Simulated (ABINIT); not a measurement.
# Dielectric calculation of SrCl2 (part 2 of 2)

SrCl2 (Fm-3m, 3 atoms in the cell); Kohn-Sham DFT of a periodic cell, LDA, PseudoDojo NC SR LDA v0.4.1 standard, no spin polarisation (ABINIT 10.8.3); cutoff 707.5 eV, 2×2×2 k-mesh, fixed occupations. The structure derives from an entry of the Crystallography Open Database.

Geometry of the input (Å; fractional positions):
```
0.0000  3.4884  3.4884
3.4884  0.0000  3.4884
3.4884  3.4884  0.0000
Sr 0.0000  0.0000  0.0000
Cl 0.7500  0.7500  0.7500
Cl 0.2500  0.2500  0.2500
```

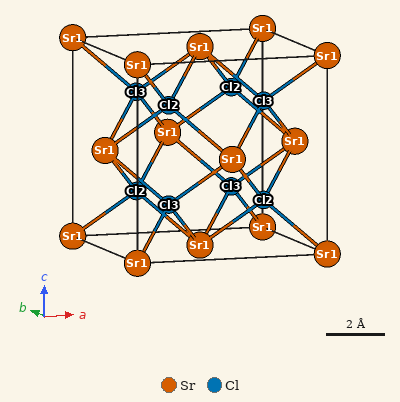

*The structure (ball-and-stick view of the cell 4 times as large as that of the calculation, set on its symmetry axes, seen slightly off an axis; atoms are numbered from 1 in the order of the input). An atom can appear more than once, as a periodic image.*

**What the program printed, continued**
```
--- !EnergyTerms
iteration_state     : {dtset: 1, }
comment             : Components of total free energy in Hartree
kinetic             :  2.02768563959131E+01
hartree             :  1.15996509695875E+01
xc                  : -1.72989925855032E+01
Ewald energy        : -4.69938438183553E+01
psp_core            :  1.25635663846771E+00
local_psp           : -4.59014372136719E+01
non_local_psp       :  9.71309024170339E+00
total_energy        : -6.73483193718587E+01
total_energy_eV     : -1.83264113144533E+03
band_energy         : -6.82840762933424E+00
...

 Cartesian components of stress tensor (hartree/bohr^3)
  sigma(1 1)=  1.17593610E-04  sigma(3 2)=  0.00000000E+00
  sigma(2 2)=  1.17593610E-04  sigma(3 1)=  0.00000000E+00
  sigma(3 3)=  1.17593610E-04  sigma(2 1)=  0.00000000E+00

-Cartesian components of stress tensor (GPa)         [Pressure= -3.4597E+00 GPa]
- sigma(1 1)=  3.45972344E+00  sigma(3 2)=  0.00000000E+00
- sigma(2 2)=  3.45972344E+00  sigma(3 1)=  0.00000000E+00
- sigma(3 3)=  3.45972344E+00  sigma(2 1)=  0.00000000E+00

================================================================================
== DATASET  2 ==================================================================

--- !DatasetInfo
iteration_state: {dtset: 2, }
dimensions: {natom: 3, nkpt: 16, mband: 12, nsppol: 1, nspinor: 1, nspden: 1, mpw: 3644, }
cutoff_energies: {ecut:  26.0, pawecutdg:  -1.0, }
electrons: {nelect:   2.40000000E+01, charge:   0.00000000E+00, occopt:   1.00000000E+00, tsmear:   1.00000000E-02, }
meta: {optdriver: 1, rfelfd: 2, }
...

 mkfilename : getwfk/=0, take file _WFK from output of DATASET   1.

 Exchange-correlation functional for the present dataset will be:
  LDA: Perdew-Wang 92 LSD fit to Ceperley-Alder data - ixc=7
  J.P.Perdew and Y.Wang, PRB 45, 13244 (1992)

 Real(R)+Recip(G) space primitive vectors, cartesian coordinates (Bohr,Bohr^-1):
 R(1)=  0.0000000  6.5920261  6.5920261  G(1)= -0.0758492  0.0758492  0.0758492
 R(2)=  6.5920261  0.0000000  6.5920261  G(2)=  0.0758492 -0.0758492  0.0758492
 R(3)=  6.5920261  6.5920261  0.0000000  G(3)=  0.0758492  0.0758492 -0.0758492
 Unit cell volume ucvol=  5.7291047E+02 bohr^3
 Angles (23,13,12)=  6.00000000E+01  6.00000000E+01  6.00000000E+01 degrees
 setup1 : take into account q-point for computing boxcut.

 getcut: wavevector=  0.0000  0.0000  0.0000  ngfft=  45  45  45
         ecut(hartree)=     26.000   => boxcut(ratio)=   2.05621
--------------------------------------------------------------------------------

 ==>  initialize data related to q vector <==

 The list of irreducible perturbations for this q vector is:
    1)    idir= 1    ipert=   4
    2)    idir= 2    ipert=   4
    3)    idir= 3    ipert=   4

================================================================================

--------------------------------------------------------------------------------
 Perturbation wavevector (in red.coord.)   0.000000  0.000000  0.000000
 Perturbation : derivative vs k along direction   1
 The set of symmetries contains only one element for this perturbation.
 symkpt : not enough symmetry to change the number of k points.

--------------------------------------------------------------------------------

--------------------------------------------------------------------------------

 Initialisation of the first-order wave-functions :
  ireadwf=   0

--- !BeginCycle
iteration_state: {dtset: 2, }
solver: {iscf: -3, nstep: 80, nline: 4, wfoptalg: 0, }
tolerances: {tolwfr: 1.00E-18, }
...

     iter   2DEtotal(Ha)        deltaE(Ha) residm    vres2
-ETOT  1  -15.489302129717     -1.549E+01 4.170E-02 0.000E+00
 ETOT  2  -15.516870195152     -2.757E-02 1.525E-04 0.000E+00
 ETOT  3  -15.516977286838     -1.071E-04 6.927E-07 0.000E+00
 ETOT  4  -15.516977853846     -5.670E-07 3.866E-09 0.000E+00
 ETOT  5  -15.516977857191     -3.345E-09 3.542E-11 0.000E+00
 ETOT  6  -15.516977857212     -2.115E-11 2.243E-13 0.000E+00
 ETOT  7  -15.516977857212     -1.457E-13 2.282E-15 0.000E+00
 ETOT  8  -15.516977857212      4.263E-14 1.417E-17 0.000E+00
 ETOT  9  -15.516977857212     -4.441E-14 9.163E-19 0.000E+00

 At SCF step    9   max residual=  9.16E-19 < tolwfr=  1.00E-18 =>converged.
================================================================================

 ----iterations are completed or convergence reached----

 Mean square residual over all n,k,spin=   50.857E-20; max=  91.627E-20
 dfpt_looppert : ek2=    3.2705771449E+01
          f-sum rule ratio=    9.9431426215E-01
 Expectation of eigenvalue derivatives (hartree) for nkpt=  16  k points:
  (in case of degenerate eigenvalues, averaged derivative)
 kpt#   1, nband= 12, wtk=  0.06250, kpt= -0.2500  0.5000  0.0000 (reduced coord)
  -0.00013    0.01022   -0.00056    0.00241   -0.02796    0.01223    0.12549    0.01618
   0.03063   -0.07134   -0.07573   -0.11518
 prteigrs : prtvol=0 or 1, do not print more k-points.

 2DEtotal=   -0.1551697786E+02 Ha. Also 2DEtotal=   -0.422238477843E+03 eV
    (  non-var. 2DEtotal :   -1.5516977855E+01 Ha)

--------------------------------------------------------------------------------
 Perturbation wavevector (in red.coord.)   0.000000  0.000000  0.000000
 Perturbation : derivative vs k along direction   2
 The set of symmetries contains only one element for this perturbation.
 symkpt : not enough symmetry to change the number of k points.

--------------------------------------------------------------------------------

--------------------------------------------------------------------------------

 Initialisation of the first-order wave-functions :
  ireadwf=   0

--- !BeginCycle
iteration_state: {dtset: 2, }
solver: {iscf: -3, nstep: 80, nline: 4, wfoptalg: 0, }
tolerances: {tolwfr: 1.00E-18, }
...

     iter   2DEtotal(Ha)        deltaE(Ha) residm    vres2
-ETOT  1  -15.489302129450     -1.549E+01 4.170E-02 0.000E+00
 ETOT  2  -15.516870194884     -2.757E-02 1.525E-04 0.000E+00
 ETOT  3  -15.516977286571     -1.071E-04 6.927E-07 0.000E+00
 ETOT  4  -15.516977853578     -5.670E-07 3.866E-09 0.000E+00
 ETOT  5  -15.516977856923     -3.345E-09 3.542E-11 0.000E+00
 ETOT  6  -15.516977856945     -2.112E-11 2.243E-13 0.000E+00
 ETOT  7  -15.516977856945     -5.151E-14 2.282E-15 0.000E+00
 ETOT  8  -15.516977856945     -4.974E-14 1.417E-17 0.000E+00
 ETOT  9  -15.516977856945      1.599E-14 9.163E-19 0.000E+00

 At SCF step    9   max residual=  9.16E-19 < tolwfr=  1.00E-18 =>converged.
================================================================================

 ----iterations are completed or convergence reached----

 Mean square residual over all n,k,spin=   50.875E-20; max=  91.627E-20
 dfpt_looppert : ek2=    3.2705771449E+01
          f-sum rule ratio=    9.9431426214E-01
 Expectation of eigenvalue derivatives (hartree) for nkpt=  16  k points:
  (in case of degenerate eigenvalues, averaged derivative)
 kpt#   1, nband= 12, wtk=  0.06250, kpt= -0.2500  0.5000  0.0000 (reduced coord)
  -0.00013   -0.00575    0.01851   -0.00034    0.00240   -0.01727    0.02422   -0.00773
  -0.05791    0.09094    0.04635   -0.07548
 prteigrs : prtvol=0 or 1, do not print more k-points.

 2DEtotal=   -0.1551697786E+02 Ha. Also 2DEtotal=   -0.422238477836E+03 eV
    (  non-var. 2DEtotal :   -1.5516977855E+01 Ha)

--------------------------------------------------------------------------------
 Perturbation wavevector (in red.coord.)   0.000000  0.000000  0.000000
 Perturbation : derivative vs k along direction   3
 The set of symmetries contains only one element for this perturbation.
 symkpt : not enough symmetry to change the number of k points.

--------------------------------------------------------------------------------

--------------------------------------------------------------------------------

 Initialisation of the first-order wave-functions :
  ireadwf=   0

--- !BeginCycle
iteration_state: {dtset: 2, }
solver: {iscf: -3, nstep: 80, nline: 4, wfoptalg: 0, }
tolerances: {tolwfr: 1.00E-18, }
...

     iter   2DEtotal(Ha)        deltaE(Ha) residm    vres2
-ETOT  1  -15.489302129183     -1.549E+01 4.170E-02 0.000E+00
 ETOT  2  -15.516870194617     -2.757E-02 1.525E-04 0.000E+00
 ETOT  3  -15.516977286304     -1.071E-04 6.927E-07 0.000E+00
 ETOT  4  -15.516977853311     -5.670E-07 3.866E-09 0.000E+00
 ETOT  5  -15.516977856656     -3.345E-09 3.542E-11 0.000E+00
 ETOT  6  -15.516977856677     -2.111E-11 2.243E-13 0.000E+00
 ETOT  7  -15.516977856677     -1.190E-13 2.282E-15 0.000E+00
 ETOT  8  -15.516977856677      0.000E+00 1.417E-17 0.000E+00
 ETOT  9  -15.516977856677     -1.421E-14 9.163E-19 0.000E+00

 At SCF step    9   max residual=  9.16E-19 < tolwfr=  1.00E-18 =>converged.
================================================================================

 ----iterations are completed or convergence reached----

 Mean square residual over all n,k,spin=   50.858E-20; max=  91.627E-20
 dfpt_looppert : ek2=    3.2705771449E+01
          f-sum rule ratio=    9.9431426212E-01
 Expectation of eigenvalue derivatives (hartree) for nkpt=  16  k points:
  (in case of degenerate eigenvalues, averaged derivative)
 kpt#   1, nband= 12, wtk=  0.06250, kpt= -0.2500  0.5000  0.0000 (reduced coord)
   0.00013   -0.00223   -0.00898   -0.00103    0.01278    0.00252   -0.07486   -0.00422
   0.01364   -0.00980    0.01469    0.09533
 prteigrs : prtvol=0 or 1, do not print more k-points.

 2DEtotal=   -0.1551697786E+02 Ha. Also 2DEtotal=   -0.422238477828E+03 eV
    (  non-var. 2DEtotal :   -1.5516977855E+01 Ha)
================================================================================

 ---- first-order wavefunction calculations are completed ----

 Total localisation tensor (bohr^2) in cartesian coordinates
  WARNING : still subject to testing - especially symmetries.
      direction              matrix element
   alpha     beta       real part   imaginary part
     1        1       1.3320391295   -0.0000000000
     1        2       0.6660195647    0.0000000000
     1        3       0.6660195648   -0.0000000000
     2        1       0.6660195647    0.0000000000
     2        2       1.3320391295   -0.0000000000
     2        3       0.6660195648   -0.0000000000
     3        1       0.6660195648   -0.0000000000
     3        2       0.6660195648   -0.0000000000
     3        3       1.3320391295   -0.0000000000

 respfn : d/dk was computed, but no 2DTE, so no DDB output.

================================================================================
== DATASET  3 ==================================================================

--- !DatasetInfo
iteration_state: {dtset: 3, }
dimensions: {natom: 3, nkpt: 16, mband: 12, nsppol: 1, nspinor: 1, nspden: 1, mpw: 3644, }
cutoff_energies: {ecut:  26.0, pawecutdg:  -1.0, }
electrons: {nelect:   2.40000000E+01, charge:   0.00000000E+00, occopt:   1.00000000E+00, tsmear:   1.00000000E-02, }
meta: {optdriver: 1, rfelfd: 3, }
...

 mkfilename : getwfk/=0, take file _WFK from output of DATASET   1.

 mkfilename : getddk/=0, take file _1WF from output of DATASET   2.

 Exchange-correlation functional for the present dataset will be:
  LDA: Perdew-Wang 92 LSD fit to Ceperley-Alder data - ixc=7
  J.P.Perdew and Y.Wang, PRB 45, 13244 (1992)

 Real(R)+Recip(G) space primitive vectors, cartesian coordinates (Bohr,Bohr^-1):
 R(1)=  0.0000000  6.5920261  6.5920261  G(1)= -0.0758492  0.0758492  0.0758492
 R(2)=  6.5920261  0.0000000  6.5920261  G(2)=  0.0758492 -0.0758492  0.0758492
 R(3)=  6.5920261  6.5920261  0.0000000  G(3)=  0.0758492  0.0758492 -0.0758492
 Unit cell volume ucvol=  5.7291047E+02 bohr^3
 Angles (23,13,12)=  6.00000000E+01  6.00000000E+01  6.00000000E+01 degrees
 setup1 : take into account q-point for computing boxcut.

 getcut: wavevector=  0.0000  0.0000  0.0000  ngfft=  45  45  45
         ecut(hartree)=     26.000   => boxcut(ratio)=   2.05621
--------------------------------------------------------------------------------

 ==>  initialize data related to q vector <==

 The list of irreducible perturbations for this q vector is:
    1)    idir= 1    ipert=   5

================================================================================

 The perturbation idir=   2  ipert=   5 is
 symmetric of a previously calculated perturbation.
 So, its SCF calculation is not needed.

 The perturbation idir=   3  ipert=   5 is
 symmetric of a previously calculated perturbation.
 So, its SCF calculation is not needed.

--------------------------------------------------------------------------------
 Perturbation wavevector (in red.coord.)   0.000000  0.000000  0.000000
 Perturbation : homogeneous electric field along direction   1
 The set of symmetries contains only one element for this perturbation.
 symkpt : not enough symmetry to change the number of k points.

--------------------------------------------------------------------------------

--------------------------------------------------------------------------------

 Initialisation of the first-order wave-functions :
  ireadwf=   0

--- !BeginCycle
iteration_state: {dtset: 3, }
solver: {iscf: 7, nstep: 80, nline: 4, wfoptalg: 0, }
tolerances: {tolvrs: 1.00E-09, }
...

     iter   2DEtotal(Ha)        deltaE(Ha) residm    vres2
-ETOT  1  -50.313509966309     -5.031E+01 3.051E-01 2.299E+04
 ETOT  2  -58.315972752045     -8.002E+00 3.118E-02 2.259E+03
 ETOT  3  -59.750205085498     -1.434E+00 3.872E-03 8.321E+01
 ETOT  4  -59.775860653344     -2.566E-02 6.451E-05 3.497E+00
 ETOT  5  -59.776375745076     -5.151E-04 3.872E-07 1.823E-01
 ETOT  6  -59.776430945339     -5.520E-05 4.642E-08 3.107E-03
 ETOT  7  -59.776431383070     -4.377E-07 1.094E-09 3.675E-04
 ETOT  8  -59.776431496621     -1.136E-07 1.033E-10 7.536E-06
 ETOT  9  -59.776431499297     -2.676E-09 5.630E-12 2.527E-08
 ETOT 10  -59.776431499304     -7.489E-12 8.817E-15 1.667E-09
 ETOT 11  -59.776431499305     -6.963E-13 1.079E-15 2.593E-12

 At SCF step   11       vres2   =  2.59E-12 < tolvrs=  1.00E-09 =>converged.
-open ddk wf file :runo_DS2_1WF10
-open ddk wf file :runo_DS2_1WF11
-open ddk wf file :runo_DS2_1WF12
================================================================================

 ----iterations are completed or convergence reached----

 Mean square residual over all n,k,spin=   31.760E-17; max=  10.794E-16

 2DEtotal=   -0.5977643150E+02 Ha. Also 2DEtotal=   -0.162659956593E+04 eV
    (  non-var. 2DEtotal :   -5.9776431541E+01 Ha)
================================================================================

 ---- first-order wavefunction calculations are completed ----

 ==> Compute Derivative Database <==
 The violation of the charge neutrality conditions
 by the effective charges is as follows :
    atom        electric field
 displacement     direction
       1               1        0.136458        0.000000
       1               2       -0.000000        0.000000
       1               3        0.000000        0.000000
       2               1       -0.000000        0.000000
       2               2        0.136458        0.000000
       2               3       -0.000000        0.000000
       3               1        0.000000        0.000000
       3               2        0.000000        0.000000
       3               3        0.136458        0.000000

 Effective charge tensors after
 imposition of the charge neutrality (if requested by user),
 and eventual restriction to some part :
   atom    displacement
         1         1    2.429463E+00   -1.074369E-15   -1.798019E-15
         1         2    7.019881E-16    2.429463E+00    1.787895E-15
         1         3   -7.019881E-16    1.074369E-15    2.429463E+00
         2         1   -1.214732E+00    5.371844E-16    8.872295E-16
         2         2   -3.509940E-16   -1.214732E+00   -9.057274E-16
         2         3    3.509940E-16   -5.371844E-16   -1.214732E+00
         3         1   -1.214732E+00    5.371844E-16    9.107891E-16
         3         2   -3.509940E-16   -1.214732E+00   -8.821677E-16
         3         3    3.509940E-16   -5.371844E-16   -1.214732E+00
 Now, the imaginary part of the dynamical matrix is zeroed

  Dielectric tensor, in cartesian coordinates,
     j1       j2             matrix element
  dir pert dir pert     real part    imaginary part

   1    5   1    5         2.9242873895        -0.0000000000

   2    5   2    5         2.9242873895        -0.0000000000

   3    5   3    5         2.9242873895        -0.0000000000

  Effective charges, in cartesian coordinates,
  (from electric field response)
   if specified in the inputs, charge neutrality has been imposed
     j1       j2             matrix element
  dir pert dir pert     real part    imaginary part

   1    1   1    5         2.4294634523         0.0000000000
   1    2   1    5        -1.2147317282         0.0000000000
   1    3   1    5        -1.2147317282         0.0000000000

   2    1   2    5         2.4294634523         0.0000000000
   2    2   2    5        -1.2147317282         0.0000000000
   2    3   2    5        -1.2147317282         0.0000000000

   3    1   3    5         2.4294634523         0.0000000000
   3    2   3    5        -1.2147317282         0.0000000000
   3    3   3    5        -1.2147317282         0.0000000000

== END DATASET(S) ==============================================================
================================================================================

 -outvars: echo values of variables after computation  --------
            acell      1.0000000000E+00  1.0000000000E+00  1.0000000000E+00 Bohr
           etotal1    -6.7348319372E+01
           etotal2    -1.5516977857E+01
           etotal3    -5.9776431499E+01
            fcart1    -2.5980879161E-49  5.3186204062E-32  2.5980879161E-49
                       5.1961758323E-49 -1.0637240812E-31 -5.1961758323E-49
                      -2.5980879161E-49  5.3186204062E-32  2.5980879161E-49
            fcart3     0.0000000000E+00  0.0000000000E+00  0.0000000000E+00
                       0.0000000000E+00  0.0000000000E+00  0.0000000000E+00
                       0.0000000000E+00  0.0000000000E+00  0.0000000000E+00
            rprim      0.0000000000E+00  6.5920261268E+00  6.5920261268E+00
                       6.5920261268E+00  0.0000000000E+00  6.5920261268E+00
                       6.5920261268E+00  6.5920261268E+00  0.0000000000E+00
           strten1     1.1759360952E-04  1.1759360952E-04  1.1759360952E-04
                       0.0000000000E+00  0.0000000000E+00  0.0000000000E+00
           strten3     0.0000000000E+00  0.0000000000E+00  0.0000000000E+00
                       0.0000000000E+00  0.0000000000E+00  0.0000000000E+00
           xangst      0.0000000000E+00  0.0000000000E+00  0.0000000000E+00
                       5.2325249964E+00  5.2325249964E+00  5.2325249964E+00
                       1.7441749988E+00  1.7441749988E+00  1.7441749988E+00
             xred      0.0000000000E+00  0.0000000000E+00  0.0000000000E+00
                       7.5000000000E-01  7.5000000000E-01  7.5000000000E-01
                       2.5000000000E-01  2.5000000000E-01  2.5000000000E-01
 Calculation completed.
```

Cost: a run of the ABINIT calculation behind this (3 atoms in its input) took 35 s of wall time on 4 MPI ranks of AMD EPYC 7R43 (Zen 3). The host was shared with other jobs, which can slow a run.
